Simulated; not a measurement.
System: rocksalt MgTe, space group Fm-3m (No. 225), 2 atoms in the primitive cell.

```cif
data_structure
_symmetry_space_group_name_H-M 'Fm-3m'
_symmetry_Int_Tables_number 225
_cell_length_a 5.9448
_cell_length_b 5.9448
_cell_length_c 5.9448
_cell_angle_alpha 90.000
_cell_angle_beta 90.000
_cell_angle_gamma 90.000
_cell_volume 210.09
loop_
_atom_site_label
_atom_site_type_symbol
_atom_site_symmetry_multiplicity
_atom_site_Wyckoff_symbol
_atom_site_fract_x
_atom_site_fract_y
_atom_site_fract_z
_atom_site_occupancy
Te1 Te 4 b 0.50000 0.00000 0.00000 1
Mg1 Mg 4 a 0.00000 0.00000 0.00000 1
```

Method: LDA, built-in PAW, no spin polarisation, no spin-orbit coupling, 8×8×8 k mesh, 420 eV cutoff, Fermi-Dirac smearing of 0.05 eV.

What does the calculation give for the electronic structure? The path is Γ–X–W–K–Γ–L–U–W–L–K|U–X.

The material is gapped. The gap along this path is 0.36 eV and indirect, from the valence-band top between K and Γ to the conduction-band bottom at X; the smallest direct gap is 2.01 eV, at Γ. At Γ the top valence band lies only 0.01 eV lower. The top valence band spans 2.8 eV and the lowest conduction band 3.9 eV. The direct gaps are 3.62 eV at L, 5.95 eV at W and 3.12 eV at K.

Spin-orbit coupling is left out, which matters for Te. The PAW data sets were made with another functional. LDA, GGA and most meta-GGA functionals understate gaps. The usual form of MgTe is wurtzite or NiAs-type.

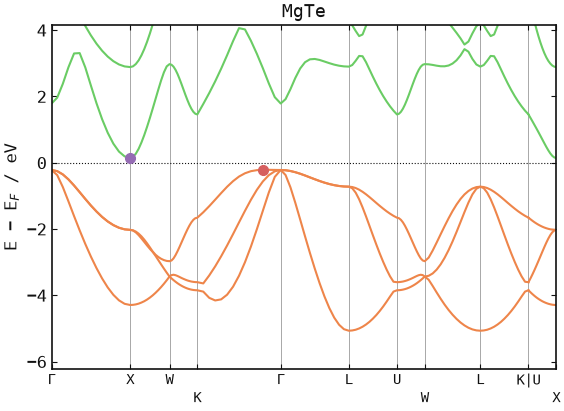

Band structure. Energies are counted from the Fermi level.

The LDA band structure behind this (2 atoms in its input) needed 1.1 s on 2 threads of AMD EPYC 9R45 (Zen 5), with a peak memory of 0.41 GiB. Launch command: `dft run input.yaml --threads 2 --pin off --max-ram 5632MiB --backend cpu --events-out ev --progress --plain --runs-dir out`. The host was shared with other jobs. The program was a development build.
